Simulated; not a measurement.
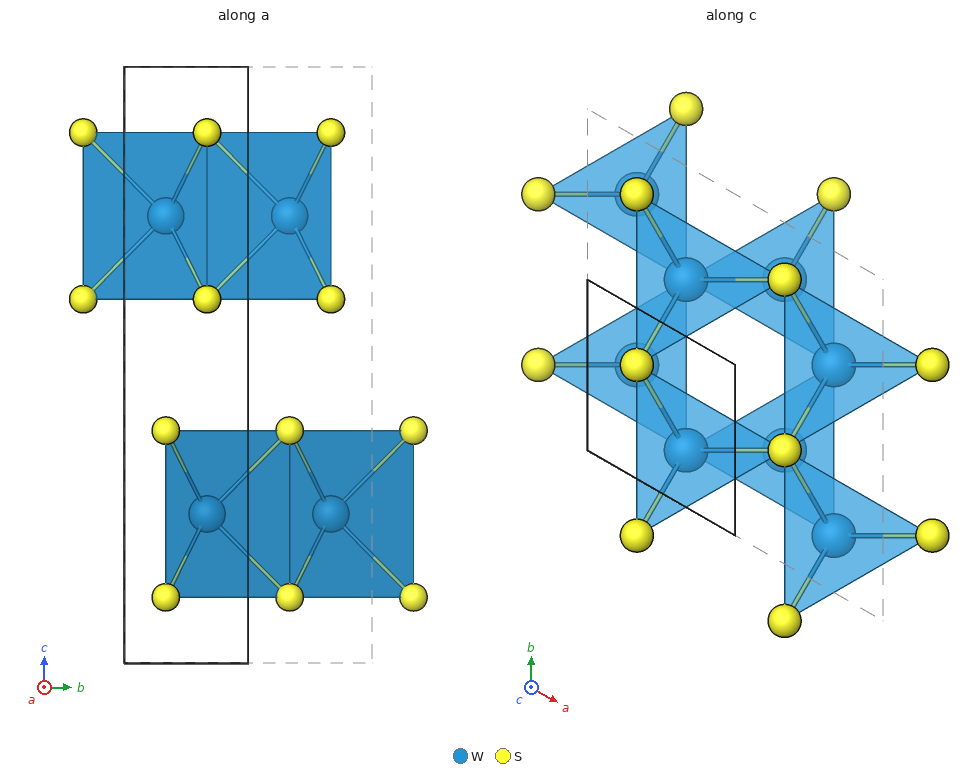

Crystal structure, polyhedral style, seen along the a axis and along the c axis. Solid lines give the conventional unit cell, repeated here 2×2×1 times. Some neighbours outside the box are added.

WS2, space group P6_3/mmc (No. 194), a = 3.15 Å, b = 3.15 Å, c = 13.14 Å, α = 90.00°, β = 90.00°, γ = 120.00°.

Setup: unnamed code, DFT PBE, scalar-relativistic, plane waves, PAW; plane waves up to 420 eV, 12×12×4 k-mesh, Gaussian smearing of 0.02 eV, no spin polarisation.

Classify it as metallic or gapped, with the value.

A semiconductor at this level, with a gap of 0.58 eV on the k-mesh (the true edges may lie between mesh points, so the gap can be somewhat smaller).

State the hydrostatic pressure.

The computed pressure is -16.3 GPa (stretched: it would shrink). The stress isn't hydrostatic: its largest component is 34.8 GPa in size.

Origin of the cell: a structure as deposited in the Crystallography Open Database. The cell was then strained or its atoms displaced on purpose. The program was used for an electronic-structure calculation on it.

At this level of theory the cell isn't at rest (stretched, at -16 GPa and force components up to 3.6 eV/Å), so its distances can differ from those at equilibrium, the more so the softer the solid.

The PBE single point behind this (6 atoms in its input) needed 7.3 s of wall time on one thread (processor not recorded). The program was a development build.
